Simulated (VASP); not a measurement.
Run report: GaSe, geometry relaxation (part 1 of 4)

GaSe (R3m, 4 atoms in the cell), computed with Kohn-Sham DFT of a periodic cell, PBEsol with D3(BJ), VASP PAW PBE potentials, recommended, no spin polarisation (VASP 6.6.1).

The structure derives from a Materials Project entry.

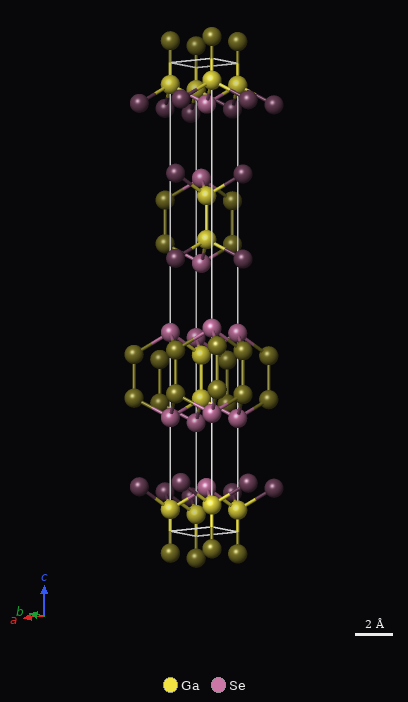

Figure 1. The input geometry (ball-and-stick view of the cell 3 times as large as that of the calculation, set on its symmetry axes, seen at an oblique angle; neighbours outside the cell are drawn fainter). Near neighbours in the crystal (not all of them lie inside the picture): Ga has 1 Ga at 2.44 Å and 3 Se at 2.47 Å; Se has 3 Ga at 2.47 Å.

INCAR
```
SYSTEM = GaSe
PREC = Accurate
ENCUT = 250
EDIFF = 1E-7
ISMEAR = 0
SIGMA = 0.02
LREAL = .FALSE.
LASPH = .TRUE.
NELM = 100
ALGO = Fast
ISIF = 3
LWAVE = .FALSE.
LCHARG = .FALSE.
GGA = PS
IVDW = 12
IBRION = 2
NSW = 80
EDIFFG = -0.002
```

KPOINTS
```
regular mesh
0
G
  9 9 9
  0 0 0
```

POSCAR
```
GaSe
1.0
    1.8870902700      1.0895120700      8.7046986300
   -1.8870902700      1.0895120700      8.7046986300
    0.0000000000     -2.1790241500      8.7046986300
Ga Se
2 2
Direct
    0.9531865600      0.9531865600      0.9531865600
    0.0464604800      0.0464604800      0.0464604800
    0.2423276300      0.2423276300      0.2423276300
    0.4240253300      0.4240253300      0.4240253300
```

Launched with:
```bash
cat potpaw_PBE.64/Ga_d/POTCAR potpaw_PBE.64/Se/POTCAR > POTCAR
mpirun -np 1 vasp_std > vasp.out
```

OSZICAR
```
N       E                     dE             d eps       ncg     rms          rms(c)
DAV:   1     0.203844386586E+03    0.20384E+03   -0.12668E+04  3940   0.138E+03
DAV:   2     0.430986917535E+01   -0.19953E+03   -0.19630E+03  4435   0.336E+02
DAV:   3    -0.163874041340E+02   -0.20697E+02   -0.20620E+02  4806   0.102E+02
DAV:   4    -0.168894757165E+02   -0.50207E+00   -0.50172E+00  4896   0.173E+01
DAV:   5    -0.168984320886E+02   -0.89564E-02   -0.89499E-02  4906   0.189E+00    0.521E+00
RMM:   6    -0.166312936304E+02    0.26714E+00   -0.44663E-01  4778   0.554E+00    0.313E+00
RMM:   7    -0.165774383705E+02    0.53855E-01   -0.30387E-01  4620   0.309E+00    0.709E-01
RMM:   8    -0.165745035361E+02    0.29348E-02   -0.38279E-02  4600   0.166E+00    0.165E-01
RMM:   9    -0.165752365341E+02   -0.73300E-03   -0.78627E-03  5246   0.695E-01    0.821E-02
RMM:  10    -0.165753276450E+02   -0.91111E-04   -0.12255E-03  5438   0.276E-01    0.354E-02
RMM:  11    -0.165753973920E+02   -0.69747E-04   -0.31191E-04  5114   0.117E-01    0.191E-02
RMM:  12    -0.165753886703E+02    0.87218E-05   -0.69538E-05  5285   0.602E-02    0.792E-03
RMM:  13    -0.165753914933E+02   -0.28230E-05   -0.27792E-05  4477   0.332E-02    0.575E-03
RMM:  14    -0.165753916519E+02   -0.15860E-06   -0.62861E-06  5372   0.164E-02    0.885E-04
RMM:  15    -0.165753918207E+02   -0.16884E-06   -0.16277E-06  3642   0.710E-03    0.617E-04
RMM:  16    -0.165753918866E+02   -0.65918E-07   -0.55076E-07  2771   0.456E-03
   1 F= -.17544928E+02 E0= -.17544928E+02  d E =-.175449E+02
       N       E                     dE             d eps       ncg     rms          rms(c)
DAV:   1    -0.208455417173E+02   -0.42701E+01   -0.59971E+01  5060   0.112E+02    0.127E+01
RMM:   2    -0.173083639108E+02    0.35372E+01   -0.96822E+00  4682   0.331E+01    0.544E+00
RMM:   3    -0.165664512898E+02    0.74191E+00   -0.15463E+00  4599   0.970E+00    0.152E+00
RMM:   4    -0.165111623582E+02    0.55289E-01   -0.27000E-01  5050   0.368E+00    0.105E+00
RMM:   5    -0.165010928550E+02    0.10070E-01   -0.45716E-02  5280   0.169E+00    0.693E-01
RMM:   6    -0.164922172086E+02    0.88756E-02   -0.95176E-03  4851   0.835E-01    0.565E-02
RMM:   7    -0.164922755060E+02   -0.58297E-04   -0.20240E-03  4959   0.442E-01    0.515E-02
RMM:   8    -0.164923571990E+02   -0.81693E-04   -0.51921E-04  5353   0.190E-01    0.349E-02
RMM:   9    -0.164923456755E+02    0.11524E-04   -0.14813E-04  4931   0.911E-02    0.702E-03
RMM:  10    -0.164923480166E+02   -0.23411E-05   -0.31660E-05  5495   0.435E-02    0.581E-03
RMM:  11    -0.164923485250E+02   -0.50842E-06   -0.54024E-06  5351   0.148E-02    0.223E-03
RMM:  12    -0.164923486568E+02   -0.13177E-06   -0.10136E-06  3631   0.771E-03    0.108E-03
RMM:  13    -0.164923487137E+02   -0.56918E-07   -0.49850E-07  2957   0.472E-03
   2 F= -.17583212E+02 E0= -.17583212E+02  d E =-.382845E-01
       N       E                     dE             d eps       ncg     rms          rms(c)
DAV:   1    -0.174118661883E+02   -0.91952E+00   -0.12684E+01  5072   0.646E+01    0.508E+00
RMM:   2    -0.167932343148E+02    0.61863E+00   -0.11930E+00  4703   0.119E+01    0.250E+00
RMM:   3    -0.166241613988E+02    0.16907E+00   -0.53424E-01  4310   0.747E+00    0.319E-01
RMM:   4    -0.166149447838E+02    0.92166E-02   -0.59696E-02  4724   0.201E+00    0.229E-01
RMM:   5    -0.166123975147E+02    0.25473E-02   -0.92521E-03  5252   0.811E-01    0.869E-02
RMM:   6    -0.166121479521E+02    0.24956E-03   -0.23780E-03  4893   0.475E-01    0.488E-02
RMM:   7    -0.166121553322E+02   -0.73801E-05   -0.49569E-04  5007   0.209E-01    0.178E-02
RMM:   8    -0.166121584332E+02   -0.31010E-05   -0.14289E-04  5415   0.918E-02    0.895E-03
RMM:   9    -0.166121587479E+02   -0.31478E-06   -0.34026E-05  4785   0.583E-02    0.238E-03
RMM:  10    -0.166121593336E+02   -0.58563E-06   -0.97051E-06  5529   0.243E-02    0.105E-03
RMM:  11    -0.166121595226E+02   -0.18906E-06   -0.21087E-06  4860   0.107E-02    0.573E-04
RMM:  12    -0.166121596023E+02   -0.79640E-07   -0.69751E-07  3507   0.808E-03
   3 F= -.17647378E+02 E0= -.17647378E+02  d E =-.102451E+00
       N       E                     dE             d eps       ncg     rms          rms(c)
DAV:   1    -0.166432884123E+02   -0.31129E-01   -0.22130E+00  4204   0.127E+01    0.101E+00
RMM:   2    -0.166297177930E+02    0.13571E-01   -0.15939E-01  4837   0.379E+00    0.434E-01
RMM:   3    -0.166270624521E+02    0.26553E-02   -0.35544E-02  4858   0.162E+00    0.147E-01
RMM:   4    -0.166273668609E+02   -0.30441E-03   -0.94647E-03  5481   0.706E-01    0.145E-01
RMM:   5    -0.166274138394E+02   -0.46978E-04   -0.91264E-04  5708   0.228E-01    0.104E-01
RMM:   6    -0.166273592060E+02    0.54633E-04   -0.28928E-04  4803   0.138E-01    0.379E-02
RMM:   7    -0.166273499707E+02    0.92353E-05   -0.63491E-05  4756   0.643E-02    0.133E-02
RMM:   8    -0.166273524348E+02   -0.24641E-05   -0.26231E-05  5562   0.310E-02    0.141E-02
RMM:   9    -0.166273508205E+02    0.16142E-05   -0.55079E-06  4561   0.168E-02    0.166E-03
RMM:  10    -0.166273509086E+02   -0.88069E-07   -0.10593E-06  3760   0.678E-03    0.754E-04
RMM:  11    -0.166273509004E+02    0.82355E-08   -0.21670E-07  2546   0.425E-03
   4 F= -.17672121E+02 E0= -.17672121E+02  d E =-.247425E-01
       N       E                     dE             d eps       ncg     rms          rms(c)
DAV:   1    -0.166387810112E+02   -0.11430E-01   -0.18372E+00  4281   0.115E+01    0.921E-01
RMM:   2    -0.166272146209E+02    0.11566E-01   -0.13023E-01  4818   0.345E+00    0.396E-01
RMM:   3    -0.166248755571E+02    0.23391E-02   -0.28867E-02  4799   0.147E+00    0.129E-01
RMM:   4    -0.166251443863E+02   -0.26883E-03   -0.80718E-03  5469   0.649E-01    0.130E-01
RMM:   5    -0.166252097028E+02   -0.65316E-04   -0.75858E-04  5765   0.206E-01    0.115E-01
RMM:   6    -0.166251896303E+02    0.20072E-04   -0.46911E-04  4624   0.173E-01    0.908E-02
RMM:   7    -0.166251364501E+02    0.53180E-04   -0.10912E-04  4478   0.816E-02    0.638E-03
RMM:   8    -0.166251428982E+02   -0.64481E-05   -0.80002E-05  5199   0.503E-02    0.234E-02
RMM:   9    -0.166251381973E+02    0.47010E-05   -0.16856E-05  4582   0.314E-02    0.496E-03
RMM:  10    -0.166251384630E+02   -0.26572E-06   -0.31882E-06  5037   0.129E-02    0.177E-03
RMM:  11    -0.166251384455E+02    0.17500E-07   -0.46964E-07  3230   0.645E-03
   5 F= -.17678717E+02 E0= -.17678717E+02  d E =-.313383E-01
       N       E                     dE             d eps       ncg     rms          rms(c)
DAV:   1    -0.166403724751E+02   -0.15234E-01   -0.14298E+00  4303   0.102E+01    0.740E-01
RMM:   2    -0.166349219845E+02    0.54505E-02   -0.89445E-02  4836   0.270E+00    0.328E-01
RMM:   3    -0.166340286981E+02    0.89329E-03   -0.22528E-02  4983   0.127E+00    0.108E-01
RMM:   4    -0.166343371566E+02   -0.30846E-03   -0.59666E-03  5530   0.557E-01    0.103E-01
RMM:   5    -0.166343222212E+02    0.14935E-04   -0.63530E-04  5694   0.192E-01    0.420E-02
RMM:   6    -0.166343056559E+02    0.16565E-04   -0.98595E-05  4960   0.949E-02    0.961E-03
RMM:   7    -0.166343063551E+02   -0.69920E-06   -0.29054E-05  5606   0.432E-02    0.515E-03
RMM:   8    -0.166343066479E+02   -0.29282E-06   -0.55144E-06  5349   0.162E-02    0.286E-03
RMM:   9    -0.166343066460E+02    0.19581E-08   -0.11478E-06  4105   0.754E-03    0.160E-03
RMM:  10    -0.166343066635E+02   -0.17516E-07   -0.32520E-07  2765   0.448E-03
   6 F= -.17695119E+02 E0= -.17695119E+02  d E =-.164024E-01
       N       E                     dE             d eps       ncg     rms          rms(c)
DAV:   1    -0.166927862307E+02   -0.58480E-01   -0.12695E+01  4173   0.294E+01    0.236E+00
RMM:   2    -0.166418642542E+02    0.50922E-01   -0.81987E-01  4842   0.803E+00    0.983E-01
RMM:   3    -0.166347062000E+02    0.71581E-02   -0.20156E-01  5060   0.365E+00    0.406E-01
RMM:   4    -0.166371877140E+02   -0.24815E-02   -0.50337E-02  5548   0.163E+00    0.368E-01
RMM:   5    -0.166367711706E+02    0.41654E-03   -0.67351E-03  5387   0.630E-01    0.507E-02
RMM:   6    -0.166367057512E+02    0.65419E-04   -0.11174E-03  4974   0.304E-01    0.454E-02
RMM:   7    -0.166367310843E+02   -0.25333E-04   -0.43674E-04  5735   0.145E-01    0.314E-02
RMM:   8    -0.166367246767E+02    0.64076E-05   -0.47399E-05  5092   0.476E-02    0.513E-03
RMM:   9    -0.166367253683E+02   -0.69158E-06   -0.12230E-05  5071   0.249E-02    0.489E-03
RMM:  10    -0.166367250375E+02    0.33084E-06   -0.48362E-06  5028   0.147E-02    0.215E-03
RMM:  11    -0.166367250437E+02   -0.62173E-08   -0.95386E-07  3789   0.706E-03
   7 F= -.17719764E+02 E0= -.17719764E+02  d E =-.410471E-01
       N       E                     dE             d eps       ncg     rms          rms(c)
DAV:   1    -0.167075525946E+02   -0.70828E-01   -0.49018E+00  4600   0.162E+01    0.155E+00
RMM:   2    -0.166700858942E+02    0.37467E-01   -0.20557E-01  4745   0.394E+00    0.814E-01
RMM:   3    -0.166540707420E+02    0.16015E-01   -0.81100E-02  4806   0.208E+00    0.229E-01
RMM:   4    -0.166551463921E+02   -0.10757E-02   -0.19208E-02  5280   0.106E+00    0.164E-01
RMM:   5    -0.166553275523E+02   -0.18116E-03   -0.23350E-03  5538   0.378E-01    0.101E-01
RMM:   6    -0.166553637795E+02   -0.36227E-04   -0.51797E-04  4644   0.181E-01    0.220E-02
RMM:   7    -0.166553550342E+02    0.87453E-05   -0.18184E-04  5180   0.111E-01    0.128E-02
RMM:   8    -0.166553590721E+02   -0.40379E-05   -0.52241E-05  5653   0.519E-02    0.387E-03
RMM:   9    -0.166553599268E+02   -0.85465E-06   -0.12828E-05  5049   0.265E-02    0.260E-03
RMM:  10    -0.166553601675E+02   -0.24074E-06   -0.35091E-06  5075   0.125E-02    0.129E-03
RMM:  11    -0.166553602249E+02   -0.57385E-07   -0.10641E-06  3169   0.582E-03    0.332E-04
RMM:  12    -0.166553602584E+02   -0.33491E-07   -0.31283E-07  2538   0.405E-03
   8 F= -.17747555E+02 E0= -.17747555E+02  d E =-.277909E-01
       N       E                     dE             d eps       ncg     rms          rms(c)
DAV:   1    -0.171665368630E+02   -0.51118E+00   -0.43627E+01  4649   0.471E+01    0.502E+00
RMM:   2    -0.168214121733E+02    0.34512E+00   -0.18412E+00  4702   0.112E+01    0.255E+00
RMM:   3    -0.166698564384E+02    0.15156E+00   -0.68120E-01  4741   0.585E+00    0.894E-01
RMM:   4    -0.166744386230E+02   -0.45822E-02   -0.16018E-01  5118   0.313E+00    0.517E-01
RMM:   5    -0.166756095518E+02   -0.11709E-02   -0.21225E-02  5384   0.120E+00    0.224E-01
RMM:   6    -0.166760637174E+02   -0.45417E-03   -0.50868E-03  5348   0.518E-01    0.433E-02
RMM:   7    -0.166760644792E+02   -0.76182E-06   -0.11928E-03  4896   0.298E-01    0.382E-02
RMM:   8    -0.166760871227E+02   -0.22643E-04   -0.34272E-04  5767   0.124E-01    0.469E-03
RMM:   9    -0.166760932618E+02   -0.61392E-05   -0.68098E-05  5527   0.422E-02    0.354E-03
RMM:  10    -0.166760950313E+02   -0.17695E-05   -0.23761E-05  5236   0.260E-02    0.286E-03
RMM:  11    -0.166760954771E+02   -0.44582E-06   -0.55251E-06  4763   0.121E-02    0.118E-03
RMM:  12    -0.166760956222E+02   -0.14502E-06   -0.15861E-06  3394   0.612E-03    0.764E-04
RMM:  13    -0.166760956581E+02   -0.35927E-07   -0.54216E-07  2771   0.437E-03
   9 F= -.17797617E+02 E0= -.17797617E+02  d E =-.778533E-01
       N       E                     dE             d eps       ncg     rms          rms(c)
DAV:   1    -0.186047344759E+02   -0.19286E+01   -0.17917E+02  5162   0.971E+01    0.120E+01
RMM:   2    -0.172580104181E+02    0.13467E+01   -0.77132E+00  4586   0.231E+01    0.563E+00
RMM:   3    -0.165812352034E+02    0.67678E+00   -0.25964E+00  4589   0.115E+01    0.255E+00
RMM:   4    -0.165461587193E+02    0.35076E-01   -0.64855E-01  4981   0.650E+00    0.148E+00
RMM:   5    -0.165491152988E+02   -0.29566E-02   -0.10289E-01  5479   0.254E+00    0.694E-01
RMM:   6    -0.165504918866E+02   -0.13766E-02   -0.19843E-02  5623   0.979E-01    0.225E-01
RMM:   7    -0.165501695586E+02    0.32233E-03   -0.55828E-03  4891   0.679E-01    0.810E-02
RMM:   8    -0.165502977908E+02   -0.12823E-03   -0.14235E-03  5327   0.256E-01    0.120E-02
RMM:   9    -0.165503298739E+02   -0.32083E-04   -0.39436E-04  5435   0.125E-01    0.664E-03
RMM:  10    -0.165503436167E+02   -0.13743E-04   -0.14677E-04  5895   0.585E-02    0.339E-03
RMM:  11    -0.165503482454E+02   -0.46287E-05   -0.44863E-05  5324   0.218E-02    0.132E-03
RMM:  12    -0.165503501084E+02   -0.18630E-05   -0.19011E-05  4263   0.117E-02    0.652E-04
RMM:  13    -0.165503508623E+02   -0.75391E-06   -0.75205E-06  3219   0.719E-03    0.454E-04
RMM:  14    -0.165503512020E+02   -0.33962E-06   -0.36668E-06  2841   0.444E-03    0.247E-04
RMM:  15    -0.165503513489E+02   -0.14690E-06   -0.15014E-06  2667   0.304E-03    0.195E-04
RMM:  16    -0.165503514250E+02   -0.76108E-07   -0.77423E-07  2509   0.215E-03
  10 F= -.17738402E+02 E0= -.17738402E+02  d E =-.186378E-01
       N       E                     dE             d eps       ncg     rms          rms(c)
DAV:   1    -0.177569623999E+02   -0.12066E+01   -0.12905E+02  4190   0.111E+02    0.787E+00
RMM:   2    -0.170251895975E+02    0.73177E+00   -0.84582E+00  4828   0.303E+01    0.418E+00
RMM:   3    -0.166352032950E+02    0.38999E+00   -0.24621E+00  4918   0.144E+01    0.139E+00
RMM:   4    -0.166583834792E+02   -0.23180E-01   -0.77278E-01  4957   0.648E+00    0.649E-01
RMM:   5    -0.166651049780E+02   -0.67215E-02   -0.91682E-02  5598   0.237E+00    0.414E-01
RMM:   6    -0.166655675032E+02   -0.46253E-03   -0.14204E-02  5118   0.101E+00    0.114E-01
RMM:   7    -0.166656968390E+02   -0.12934E-03   -0.43775E-03  5343   0.545E-01    0.496E-02
RMM:   8    -0.166657892770E+02   -0.92438E-04   -0.11837E-03  5875   0.243E-01    0.114E-02
RMM:   9    -0.166658059966E+02   -0.16720E-04   -0.19428E-04  5504   0.874E-02    0.549E-03
RMM:  10    -0.166658110625E+02   -0.50659E-05   -0.57065E-05  5611   0.463E-02    0.399E-03
RMM:  11    -0.166658122378E+02   -0.11753E-05   -0.21797E-05  5033   0.287E-02    0.137E-03
RMM:  12    -0.166658127525E+02   -0.51472E-06   -0.60553E-06  5292   0.135E-02    0.904E-04
RMM:  13    -0.166658129714E+02   -0.21887E-06   -0.23852E-06  3468   0.703E-03    0.777E-04
RMM:  14    -0.166658130092E+02   -0.37812E-07   -0.75859E-07  2810   0.448E-03
  11 F= -.17801990E+02 E0= -.17801990E+02  d E =-.822263E-01
       N       E                     dE             d eps       ncg     rms          rms(c)
DAV:   1    -0.167142687871E+02   -0.48456E-01   -0.72332E+00  4006   0.189E+01    0.178E+00
RMM:   2    -0.166982618154E+02    0.16007E-01   -0.46111E-01  4444   0.559E+00    0.892E-01
RMM:   3    -0.166837913804E+02    0.14470E-01   -0.11216E-01  5077   0.250E+00    0.335E-01
RMM:   4    -0.166842312155E+02   -0.43984E-03   -0.22538E-02  5488   0.106E+00    0.196E-01
RMM:   5    -0.166843091518E+02   -0.77936E-04   -0.22205E-03  5202   0.372E-01    0.249E-02
RMM:   6    -0.166843312775E+02   -0.22126E-04   -0.61663E-04  5469   0.179E-01    0.162E-02
RMM:   7    -0.166843416772E+02   -0.10400E-04   -0.12506E-04  5631   0.739E-02    0.694E-03
RMM:   8    -0.166843437446E+02   -0.20674E-05   -0.26360E-05  5596   0.287E-02    0.267E-03
```

Timing: the PBEsol+D3(BJ) cell relaxation behind this (4 atoms in its input) took 59 min of wall time on one MPI rank of Intel Xeon Platinum 8488C (Sapphire Rapids). The host was shared, so the time is rough.
